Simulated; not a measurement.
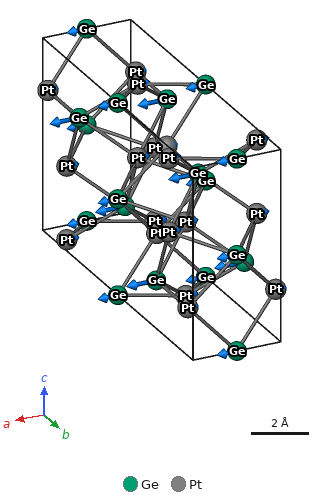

One vibrational mode of solid Ge2Pt3 at the zone centre. The blue arrows are the displacements of the atoms (eigenvector over the root of the mass), of arbitrary overall length and sign. A ball-and-stick model of the conventional cell (2 times the calculation's cell), seen from a free direction. Lengths and directions refer to the drawn axes.

The calculation used DFT PBEsol, scalar-relativistic, plane waves, PAW.

The input:
```yaml
crystal:
  lattice:
    - [3.4892469994, 0.0, -0.0026286836]
    - [0.0, 7.5668134151, 0.0]
    - [-1.7396370707, 0.0, 6.0643789491]
  atoms:
    - { symbol: Ge, position: [0.5, 0.0, 0.0] }
    - { symbol: Ge, position: [0.5, 0.5, 0.0] }
    - { symbol: Ge, position: [0.7562884172, 0.25, 0.5125995854] }
    - { symbol: Ge, position: [0.2437115828, 0.75, 0.4874004146] }
    - { symbol: Pt, position: [0.9659440399, 0.25, 0.9319041427] }
    - { symbol: Pt, position: [0.0340559601, 0.75, 0.0680958573] }
    - { symbol: Pt, position: [0.1603281633, 0.058788559, 0.3206374055] }
    - { symbol: Pt, position: [0.8396718367, 0.941211441, 0.6793625945] }
    - { symbol: Pt, position: [0.8396718367, 0.558788559, 0.6793625945] }
    - { symbol: Pt, position: [0.1603281633, 0.441211441, 0.3206374055] }
basis:
  ecutwfc: 420
kpoints:
  mp_grid: { grid: [10, 6, 6] }
hamiltonian:
  xc: pbesol
scf:
  occupations: { method: fermi_dirac, width: 0.15 }
output:
  eigenvalues: true
phonons:
  method: dfpt
  eigenvectors: true
```

Launched with:
```bash
dft run input.yaml --threads 4 --pin off --max-ram 12288MiB --backend cpu --events-out ev --progress --plain --runs-dir out
```

The frequencies depend somewhat on the k-mesh and the smearing.

Q: What mode is this, and where does it lie in the spectrum?

A: This is the B₃u mode at 178 cm⁻¹, optical level 21 of 27, counted from below, infrared-active by symmetry. The Ge (4c) and Ge (4b) sublattices move against the Pt (8f) and Pt (4c) sublattices, along a; the kinetic energy is shared as Ge 81 %, Pt 19 %. In this calculation the crystal has no gap, so free carriers would screen its infrared response.

Time and hardware: the PBEsol phonon run behind this took 38 min of wall time on 4 threads of Intel Xeon at 2.5 GHz (Skylake/Cascade Lake), with a peak memory of 7.2 GiB. The host was shared, so the time is rough. The program was a development build.
